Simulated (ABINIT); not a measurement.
# Al2Ru (I4/mmm) in ABINIT: equation of state

How stiff is Al2Ru in PBE, and what volume does it want? The cell is scaled to several volumes.

All numbers are computed with ABINIT 10.8.3 (patched build); they aren't measurements. Logs are shortened: lines on timing, memory, paths and dates and some standing lists are left out, and cuts for length are marked. The log counts tension as positive stress, the text compression.

### 1 The structure

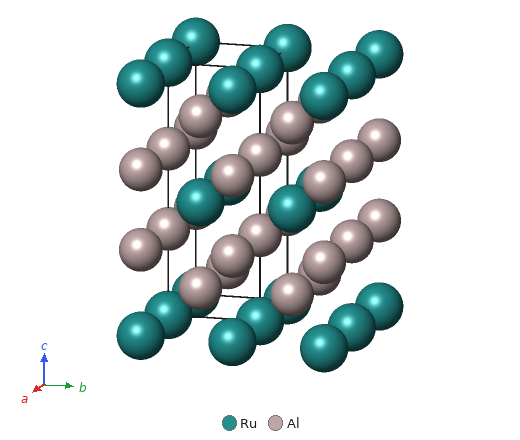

The structure, seen slightly off an axis (ruthenium teal, aluminium light grey).

The cell comes from a database or a generator and needn't be the stable form of this composition.

### 2 Equation of state, PBE

run.abi reads:

```
# Datasets: one volume each
ndtset 7
getwfk -1
scalecart1 3*0.9795861087
scalecart2 3*0.9864848297
scalecart3 3*0.9932883884
scalecart4 3*1.0000000000
scalecart5 3*1.0066227096
scalecart6 3*1.0131594038
scalecart7 3*1.0196128224

# Pseudopotentials
pp_dirpath "./"
pseudos "Ru.GGA_PBE-JTH.xml, Al.GGA_PBE-JTH.xml"

# Structure
acell 3*1.0
rprim
    -2.9487695007     2.9487695007     7.9780563165
     2.9487695007    -2.9487695007     7.9780563165
     2.9487695007     2.9487695007    -7.9780563165
ntypat 2
znucl 44 13
natom 3
typat 1 2 2
xred
     0.0000000000     0.0000000000     0.0000000000
     0.3407978100     0.3407978100     0.0000000000
     0.6592021900     0.6592021900     0.0000000000

# Plane-wave basis
ecut 408.170794 eV
pawecutdg 30.0

# k points
kptopt 1
ngkpt 12 12 12
nshiftk 1
shiftk 0.0 0.0 0.0

# Exchange and correlation
ixc 11

# Bands and occupations
nband 15
occopt 3
tsmear 0.00183747

# SCF cycle
nstep 100
tolvrs 1.0e-9

# Output
iomode 3
prtwf 1
prtden 0
prteig 0
prtebands 0
enunit 1
```

Potentials or basis: JTH PAW PBE v2.0.

Run with:

```console
abinit run.abi > log 2>&1
```

run.abo:

```text
.Version 10.8.3 of ABINIT
 DATASET    1 : space group I4/m m m (#139); Bravais tI (body-center tetrag.)
================================================================================
 Values of the parameters that define the memory need for DATASET  1.
     intxc =       0    ionmov =       0      iscf =      17    lmnmax =      18
     lnmax =       6     mgfft =      32  mpssoang =       3    mqgrid =    3001
     natom =       3  nloc_mem =       2    nspden =       1   nspinor =       1
    nsppol =       1      nsym =      16    n1xccc =       1    ntypat =       2
    occopt =       3   xclevel =       2
       mpw =         738          nfft =       32768          nkpt =         163
 PAW method is used; the additional fine FFT grid is defined by:
   mgfftf=        45    nfftf =     91125
================================================================================
================================================================================
[... 71 lines left out ...]
 DATASET    7 : space group I4/m m m (#139); Bravais tI (body-center tetrag.)
================================================================================
 Values of the parameters that define the memory need for DATASET  7.
     intxc =       0    ionmov =       0      iscf =      17    lmnmax =      18
     lnmax =       6     mgfft =      32  mpssoang =       3    mqgrid =    3001
     natom =       3  nloc_mem =       2    nspden =       1   nspinor =       1
    nsppol =       1      nsym =      16    n1xccc =       1    ntypat =       2
    occopt =       3   xclevel =       2
       mpw =         854          nfft =       32768          nkpt =         163
 PAW method is used; the additional fine FFT grid is defined by:
   mgfftf=        48    nfftf =    110592
================================================================================
================================================================================

--------------------------------------------------------------------------------
------------- Echo of variables that govern the present computation ------------
--------------------------------------------------------------------------------
 -outvars: echo values of preprocessed input variables --------
            acell      1.0000000000E+00  1.0000000000E+00  1.0000000000E+00 Bohr
              amu      1.01070000E+02  2.69815390E+01
             ecut      1.50000000E+01 Hartree
           enunit           1
           getwfk          -1
                       outvar_i_n : Printing only first  50 k-points.
              ixc          11
           jdtset        1    2    3    4    5    6    7
                       outvar_i_n : Printing only first  50 k-points.
         kptrlatt       12    0    0      0   12    0      0    0   12
          kptrlen1     6.93257674E+01
          kptrlen2     6.98139931E+01
          kptrlen3     7.02954841E+01
          kptrlen4     7.07704680E+01
          kptrlen5     7.12391603E+01
          kptrlen6     7.17017652E+01
          kptrlen7     7.21584766E+01
            natom           3
            nband          15
           ndtset           7
            ngfft          32      32      32
          ngfftdg1         45      45      45
          ngfftdg2         45      45      45
          ngfftdg3         48      48      48
          ngfftdg4         48      48      48
          ngfftdg5         48      48      48
          ngfftdg6         48      48      48
          ngfftdg7         48      48      48
             nkpt         163
            nstep         100
             nsym          16
           ntypat           2
                       prtocc : prtvol=0, do not print more k-points.
           occopt           3
        pawecutdg      3.00000000E+01 Hartree
         pawxcdev           0
           prtden           0
        prtebands           0
           prteig           0
            rprim1    -2.8885736406E+00  2.8885736406E+00  7.8151931421E+00
                       2.8885736406E+00 -2.8885736406E+00  7.8151931421E+00
                       2.8885736406E+00  2.8885736406E+00 -7.8151931421E+00
            rprim2    -2.9089163787E+00  2.9089163787E+00  7.8702315267E+00
                       2.9089163787E+00 -2.9089163787E+00  7.8702315267E+00
                       2.9089163787E+00  2.9089163787E+00 -7.8702315267E+00
            rprim3    -2.9289785051E+00  2.9289785051E+00  7.9245107012E+00
                       2.9289785051E+00 -2.9289785051E+00  7.9245107012E+00
                       2.9289785051E+00  2.9289785051E+00 -7.9245107012E+00
            rprim4    -2.9487695007E+00  2.9487695007E+00  7.9780563165E+00
                       2.9487695007E+00 -2.9487695007E+00  7.9780563165E+00
                       2.9487695007E+00  2.9487695007E+00 -7.9780563165E+00
            rprim5    -2.9682983448E+00  2.9682983448E+00  8.0308926667E+00
                       2.9682983448E+00 -2.9682983448E+00  8.0308926667E+00
                       2.9682983448E+00  2.9682983448E+00 -8.0308926667E+00
            rprim6    -2.9875735493E+00  2.9875735493E+00  8.0830427811E+00
                       2.9875735493E+00 -2.9875735493E+00  8.0830427811E+00
                       2.9875735493E+00  2.9875735493E+00 -8.0830427811E+00
            rprim7    -3.0066031932E+00  3.0066031932E+00  8.1345285181E+00
                       3.0066031932E+00 -3.0066031932E+00  8.1345285181E+00
                       3.0066031932E+00  3.0066031932E+00 -8.1345285181E+00
          spgroup         139
           tolvrs      1.00000000E-09
           tsmear      1.83747000E-03 Hartree
            typat      1  2  2
           useylm           1
                       outvars : Printing only first  50 k-points.
           xangst1     0.0000000000E+00  0.0000000000E+00  0.0000000000E+00
                      -3.2493314452E-17 -8.4339507679E-18  2.8188219140E+00
                      -8.6303414068E-17  7.1381668980E-18  5.4524222996E+00
           xangst2     0.0000000000E+00  0.0000000000E+00  0.0000000000E+00
                      -8.3756046812E-18 -1.0511633020E-17  2.8386734265E+00
                       3.9415749728E-17 -7.5949166583E-17  5.4908209048E+00
           xangst3     0.0000000000E+00  0.0000000000E+00  0.0000000000E+00
                       9.7087564584E-18 -2.3688467915E-17  2.8582511034E+00
                       5.4150274115E-18 -3.2455859650E-17  5.5286898321E+00
           xangst4     0.0000000000E+00  0.0000000000E+00  0.0000000000E+00
                       6.7930215185E-17 -4.7554870436E-17  2.8775641967E+00
                      -3.8036618232E-17  7.7448467389E-17  5.5660469776E+00
           xangst5     0.0000000000E+00  0.0000000000E+00  0.0000000000E+00
                      -1.3445722174E-16  1.1052662669E-16  2.8966214687E+00
                       1.2153090143E-17 -5.8441828525E-17  5.6029092903E+00
           xangst6     0.0000000000E+00  0.0000000000E+00  0.0000000000E+00
                      -1.4414104434E-16  1.3454814309E-16  2.9154312259E+00
[... 10 lines left out ...]
            xcart3     0.0000000000E+00  0.0000000000E+00  0.0000000000E+00
                       1.8346890730E-17 -4.4764716701E-17  5.4013117846E+00
                       1.0232918772E-17 -6.1332685920E-17  1.0447709618E+01
            xcart4     0.0000000000E+00  0.0000000000E+00  0.0000000000E+00
                       1.2836950237E-16 -8.9865681077E-17  5.4378082414E+00
                      -7.1878791214E-17  1.4635639224E-16  1.0518304392E+01
            xcart5     0.0000000000E+00  0.0000000000E+00  0.0000000000E+00
                      -2.5408732474E-16  2.0886505406E-16  5.4738212663E+00
                       2.2966011953E-17 -1.1043905021E-16  1.0587964067E+01
            xcart6     0.0000000000E+00  0.0000000000E+00  0.0000000000E+00
                      -2.7238709730E-16  2.5425914119E-16  5.5093665559E+00
                       7.9947099535E-17 -1.1501184474E-16  1.0656719006E+01
            xcart7     0.0000000000E+00  0.0000000000E+00  0.0000000000E+00
                       2.4599210784E-16 -2.4089710280E-16  5.5444590087E+00
                      -7.1616989176E-17  8.1472212359E-17  1.0724598028E+01
             xred      0.0000000000E+00  0.0000000000E+00  0.0000000000E+00
                       3.4079781000E-01  3.4079781000E-01 -1.3387458997E-17
                       6.5920219000E-01  6.5920219000E-01 -2.5895243545E-17
            znucl       44.00000   13.00000

================================================================================

 chkinp: Checking input parameters for consistency, jdtset=   1.

 chkinp: Checking input parameters for consistency, jdtset=   2.
[... 40 lines left out ...]
 getcut: wavevector=  0.0000  0.0000  0.0000  ngfft=  45  45  45
         ecut(hartree)=     30.000   => boxcut(ratio)=   2.02461

--- Pseudopotential description ------------------------------------------------
- pspini: atom type   1  psp file is ./Ru.GGA_PBE-JTH.xml
 Pseudopotential format is: paw10
 basis_size (lnmax)=  6 (lmn_size= 18), orbitals=   0   0   1   1   2   2
 Spheres core radius: rc_sph= 2.21046734
 Shapefunction is SIN type: shapef(r)=[sin(pi*r/rshp)/(pi*r/rshp)]**2
 Radius for shape functions =  2.00219127
 Compensation charge density is not taken into account in XC energy/potential

- pspini: atom type   2  psp file is ./Al.GGA_PBE-JTH.xml
 Pseudopotential format is: paw10
 basis_size (lnmax)=  4 (lmn_size=  8), orbitals=   0   0   1   1
 Spheres core radius: rc_sph= 1.90363307
 Shapefunction is SIN type: shapef(r)=[sin(pi*r/rshp)/(pi*r/rshp)]**2
 Radius for shape functions =  1.60786206
 Compensation charge density is not taken into account in XC energy/potential

   5.46805712E+02                                ecore*ucvol(ha*bohr**3)
--------------------------------------------------------------------------------

[... 1278 lines left out ...]
-Cartesian components of stress tensor (GPa)         [Pressure= -5.6618E+00 GPa]
- sigma(1 1)=  5.26529027E+00  sigma(3 2)=  0.00000000E+00
- sigma(2 2)=  5.26529027E+00  sigma(3 1)=  0.00000000E+00
- sigma(3 3)=  6.45468862E+00  sigma(2 1)=  0.00000000E+00

== END DATASET(S) ==============================================================
================================================================================

 -outvars: echo values of variables after computation  --------
            acell      1.0000000000E+00  1.0000000000E+00  1.0000000000E+00 Bohr
           etotal1    -9.9969189400E+01
           etotal2    -9.9972043136E+01
           etotal3    -9.9974006201E+01
           etotal4    -9.9975172601E+01
           etotal5    -9.9975621832E+01
           etotal6    -9.9975428063E+01
           etotal7    -9.9974654098E+01
            fcart1    -0.0000000000E+00 -5.7824115866E-19 -2.8912057933E-19
                       3.3405567452E-19  1.4905379918E-18 -5.6969871677E-03
                      -3.3405567452E-19 -9.1229683318E-19  5.6969871677E-03
            fcart2     3.9756464840E-19  1.0844406907E-19 -0.0000000000E+00
                      -1.2005775404E-18  1.1123870943E-18 -4.1142394064E-03
                       8.0301289198E-19 -1.2208311633E-18  4.1142394064E-03
            fcart3    -0.0000000000E+00  2.8912057933E-19  1.4456028966E-19
                      -7.0545096598E-19 -4.1633038665E-19 -2.6528805436E-03
                       7.0545096598E-19  1.2720980732E-19  2.6528805436E-03
            fcart4     7.2280144832E-20 -0.0000000000E+00  7.2280144832E-20
[... 52 lines left out ...]
           xangst3     0.0000000000E+00  0.0000000000E+00  0.0000000000E+00
                       9.7087564584E-18 -2.3688467915E-17  2.8582511034E+00
                       5.4150274115E-18 -3.2455859650E-17  5.5286898321E+00
           xangst4     0.0000000000E+00  0.0000000000E+00  0.0000000000E+00
                       6.7930215185E-17 -4.7554870436E-17  2.8775641967E+00
                      -3.8036618232E-17  7.7448467389E-17  5.5660469776E+00
           xangst5     0.0000000000E+00  0.0000000000E+00  0.0000000000E+00
                      -1.3445722174E-16  1.1052662669E-16  2.8966214687E+00
                       1.2153090143E-17 -5.8441828525E-17  5.6029092903E+00
           xangst6     0.0000000000E+00  0.0000000000E+00  0.0000000000E+00
                      -1.4414104434E-16  1.3454814309E-16  2.9154312259E+00
                       4.2306183123E-17 -6.0861647177E-17  5.6392928373E+00
           xangst7     0.0000000000E+00  0.0000000000E+00  0.0000000000E+00
                       1.3017341744E-16 -1.2747725689E-16  2.9340013522E+00
                      -3.7898078560E-17  4.3113238073E-17  5.6752128684E+00
             xred      0.0000000000E+00  0.0000000000E+00  0.0000000000E+00
                       3.4079781000E-01  3.4079781000E-01 -1.3387458997E-17
                       6.5920219000E-01  6.5920219000E-01 -2.5895243545E-17
 Calculation completed.
```

Run time: 7.4 min. Hardware: 1 thread of Arm Neoverse V2, shared host; peak memory 0.21 GiB.

Results:

```yaml
Equilibrium_volume: 14.03 Å³/atom
Bulk_modulus_at_fixed_shape_and_positions: 171 GPa
Pressure_derivative_of_the_bulk_modulus: 4.5
```

Energy against volume, from the lowest point:
| volume (Å³/atom) | energy (meV/atom) |
| --- | --- |
| 12.884 | 58.35 |
| 13.158 | 32.46 |
| 13.432 | 14.65 |
| 13.706 | 4.07 |
| 13.980 | 0.00 |
| 14.255 | 1.76 |
| 14.529 | 8.78 |

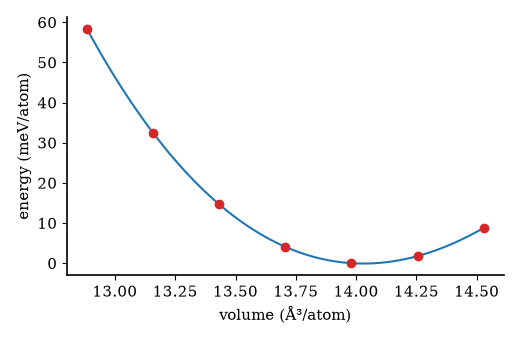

Energy against volume with the fitted curve.

Caveat: pressures at fixed basis lie under the slope of the energies; the cell was scaled at fixed shape and fractional positions, which overstates the stiffness of a crystal with free parameters, most of all of layers and chains.
